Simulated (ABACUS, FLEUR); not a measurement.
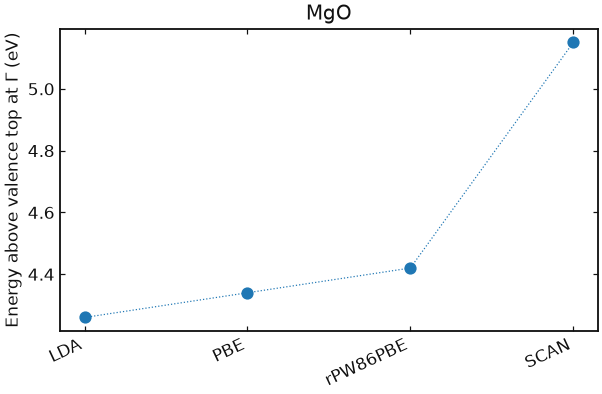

Lowest conduction level at Γ, counted from the valence-band top at Γ, by several methods on one cell of rocksalt MgO, space group Fm-3m (No. 225), 2 atoms in the primitive cell, volume scaled by a factor 1.06; cubic a = 4.276 Å. All runs are without spin-orbit coupling and carry no moments.

```
  method  program  Γ (eV)
     LDA   ABACUS    4.26
     PBE   ABACUS    4.34
rPW86PBE   ABACUS    4.42
    SCAN    FLEUR    5.15
```

One method is left out: r2SCAN. Predict its row. It was run as: r2SCAN, all-electron, 11×11×11 k mesh, Fermi-Dirac smearing of 0.05 eV (FLEUR MaX-R8.1 (later development tree)).

Answer. A meta-GGA of this kind opens the gap over the LDA and GGA values shown, the highest of which is 4.42 eV (rPW86PBE) at Γ. r2SCAN gives 5.22 eV at Γ, which is +0.88 eV from PBE at Γ.

How do the methods rank at Γ?

Answer. From low to high: LDA 4.26, PBE 4.34, rPW86PBE 4.42, SCAN 5.15, r2SCAN 5.22 eV.

Settings. LDA: GBRV ultrasoft 1.5 LDA, 9×9×9 k mesh, 544 eV cutoff, Fermi-Dirac smearing of 0.05 eV (ABACUS 3.10.1). PBE: PseudoDojo NC SR 0.4.1 PBE standard, 11×11×11 k mesh, 1143 eV cutoff, Fermi-Dirac smearing of 0.05 eV (ABACUS 3.10.1). rPW86PBE: PseudoDojo NC SR 0.5 PBE stringent, 9×9×9 k mesh, 1252 eV cutoff, Fermi-Dirac smearing of 0.05 eV (ABACUS). SCAN: all-electron, 11×11×11 k mesh, Fermi-Dirac smearing of 0.05 eV (FLEUR MaX-R8.1 (later development tree)).

These are five of the 13 methods that were run on this cell. The runs come from different programs and meshes, which adds differences of its own. LDA, GGA and most meta-GGA functionals understate gaps. The cell is a database's computed one. SCAN and r2SCAN: the meta-GGA is that of a development version, with a GGA for the radial functions and cores and without core tails. rPW86PBE: the potentials were made for another functional.

Time and hardware: timed runs behind this (inputs of 2 atoms), on various Arm Neoverse and Intel Xeon processors. For example: SCAN equation of state in FLEUR, 43 s on one thread; r2SCAN equation of state in FLEUR, 59 s on one thread. The hosts were shared, so the times are rough.
